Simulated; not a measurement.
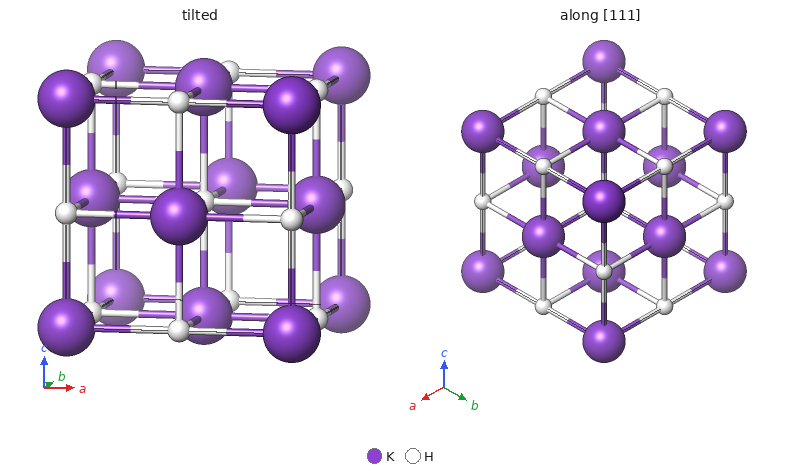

The image is a ball-and-stick drawing of a crystal, viewed slightly off an axis and along [111]. The lines enclose the conventional unit cell; boundary atoms appear with their images.

It has the composition KH. Space group Fm-3m (No. 225), lattice face-centred cubic. In terms of structure types, this is rock salt (NaCl type). Counting shared atoms by their share gives 4 K, 4 H, or 8 atoms. K bonds to six H in an octahedral arrangement. H is linked to six K in an octahedral arrangement. The bonds build a three-dimensional framework.

Its origin is a structure as deposited in the Crystallography Open Database. The cell was then strained or its atoms displaced on purpose. It went into a calculation with the program.

Cost: the PBEsol single point behind this (2 atoms in its input) took 5.1 s of wall time on one thread (processor not recorded). The program was a development build.
